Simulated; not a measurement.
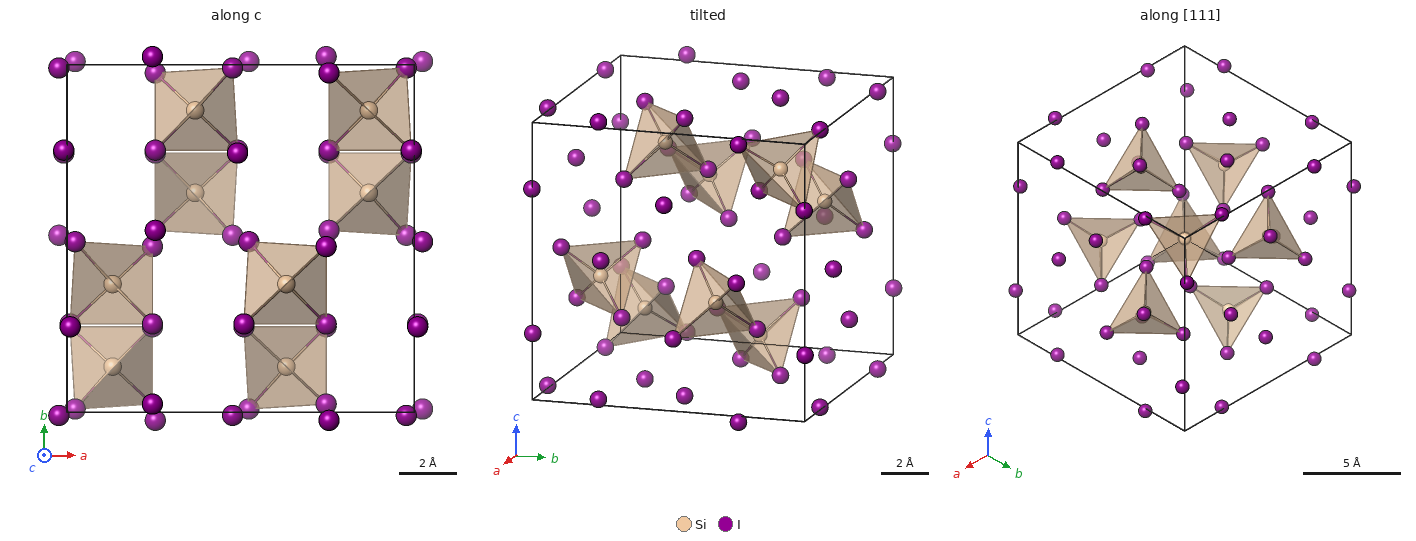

This polyhedral model is shown along the c axis, slightly off an axis and along [111]. Lines trace the edges of the conventional unit cell.

Edges and angles: a = 12.272 Å, b = 12.272 Å, c = 12.272 Å, α = 90.00°, β = 90.00°, γ = 90.00°.

Contacts drawn as bonds: I–Si up to 2.90 Å (cut-off distances).

The composition is SiI$_{4}$.

What are the neighbours of I?

Answer. Each I has one Si at about 2.4 Å.

To which atoms is each Si bonded?

Answer. Four I in a tetrahedral arrangement at about 2.4 Å.

How far does the bonding extend?

Answer. The bonds build separate SiI4 groups.

How do the coordination polyhedra connect to each other, and what are they?

Answer. The polyhedra are SiI4 tetrahedra; they share no atoms with one another.

The structure was taken from a structure listed in the Materials Project. Earlier steps of the study may have refined or changed the cell and positions. An electronic-structure calculation with the program was run on it.

Timing: the PBE single point behind this (40 atoms in its input) took 63 s on 4 threads of Arm Neoverse V2, with a peak memory of 8 GiB. The host was shared, so the time is rough. The program was a development build.
